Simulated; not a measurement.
Take the following structure.

```
W Se
1.0
     3.27068    0.00000    0.00000
    -1.63534    2.83249    0.00000
     0.00000    0.00000   13.24599
W Se
2 4
Direct
  0.33333 0.66667 0.25000
  0.66667 0.33333 0.75000
  0.33333 0.66667 0.62357
  0.66667 0.33333 0.12357
  0.33333 0.66667 0.87643
  0.66667 0.33333 0.37643
```

Before looking at a picture, describe the arrangement of atoms.

Answer. This is WSe$_{2}$. Space group: P6_3/mmc (No. 194). Lattice: primitive hexagonal. In terms of structure types, this is 2H molybdenite (MoS₂) type. Cell content 2 W, 4 Se; Z = 2. The polyhedra are WSe6 trigonal prisms; they share edges. Each W atom is coordinated by six Se in a trigonal prismatic arrangement at 2.52 Å. The neighbours of Se are three W in a trigonal pyramidal arrangement at 2.52 Å. Some metal-metal contacts may not be counted. The contacts within bonding distance build WSe2 layers parallel to (001).

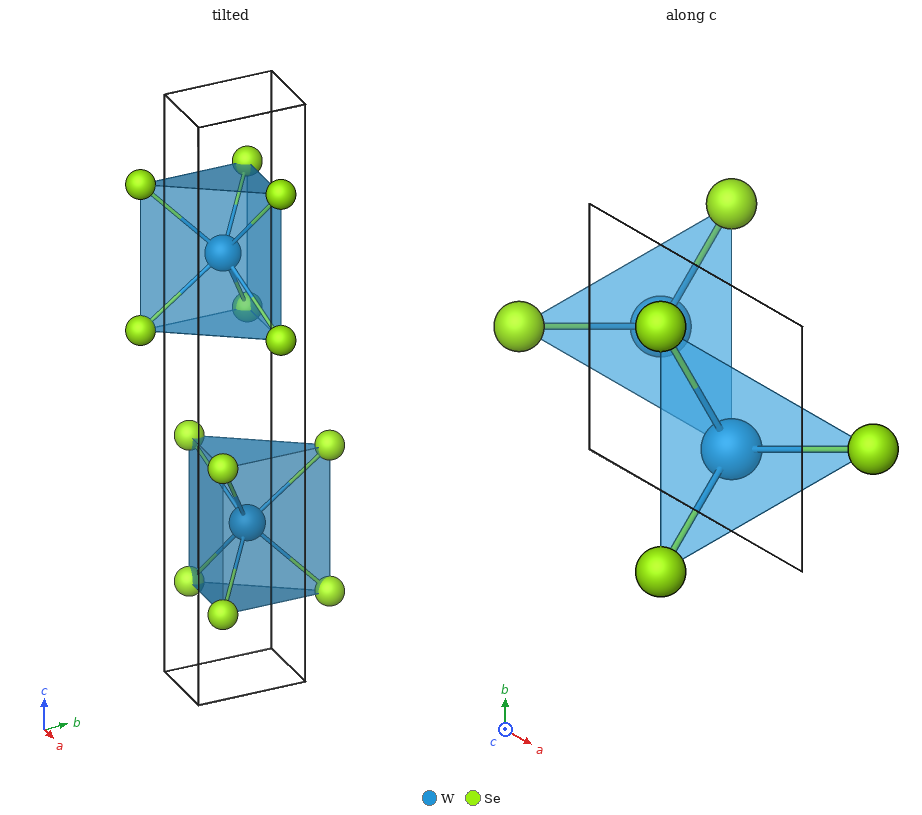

The figure gives a polyhedral picture of the atoms, viewed slightly off an axis and along the c axis. One conventional unit cell is framed, with atoms on its boundary repeated. A few atoms beyond the faces are included. Colours: tungsten blue, selenium green.

Origin of the cell: a structure listed in the Materials Project, with elements exchanged, so it need not be a known form of the compound. Earlier steps of the study may have refined or changed the cell and positions. It was the input of a calculation with the program.

Time and hardware: the run behind this (6 atoms in its input, 2 SCF iterations) took 27 s of wall time on one thread of virtual AMD Turin (Zen 5), with a peak memory of 0.54 GiB. Command: `dft run input.yaml --threads 1 --pin off --max-ram 2560MiB --backend cpu --events-out ev --progress --plain --runs-dir out`. The host was shared with other jobs. The program was a development build.
